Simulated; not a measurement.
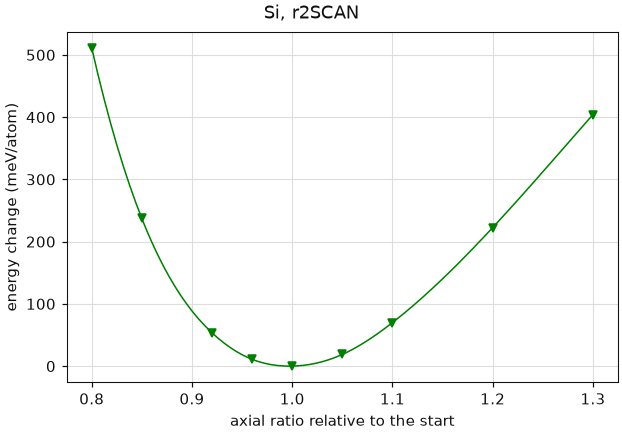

Plotted: energy change against relative axial ratio for Si, space group P6/mmm (No. 191).

Structure:
```
CELL_PARAMETERS angstrom
2.62054 0.00000 0.00000
-1.31027 2.26946 0.00000
0.00000 0.00000 2.46635
ATOMIC_POSITIONS crystal
Si 0.00000 0.00000 0.00000
```

How it was computed, with an electronic-structure code: deformation of a crystal at fixed volume, lengths along the axis scaled against those across it, fractional coordinates fixed, by plane-wave density functional theory with PAW datasets, free energies less that of the undisturbed cell; scalar-relativistic. Level: r2SCAN, no spin polarisation.

- wave cutoff: 500 eV
- k mesh: 24×24×22
- occupations: Gaussian
- smearing width: 0.15 eV
- k shift: (0, 0, 0) (mesh steps)
- start: as given
- path: axial
- axis direction: (0, 0, 1) (Cartesian unit vector)

Where is the energy change lowest, and are there other minima?

Answer. The lowest computed point is at relative axial ratio 1.00 (0 meV/atom), in a single well.

Limits of the calculation: reference crystal is not relaxed; the atomic fractions, and in a volume scan the shape, are frozen while scaling, which makes layered, chain and framework solids too stiff.

Time and hardware: 9 of the runs behind this (r2SCAN single point) took 9.6 to 15 s of wall time each (median 14 s), on one thread of Arm Neoverse V1. Launch command: `dft run input.yaml --threads 1 --pin off --max-ram 2560MiB --backend cpu --events-out ev --progress --plain --runs-dir out`. The hosts were shared with other jobs. The program was a development build.
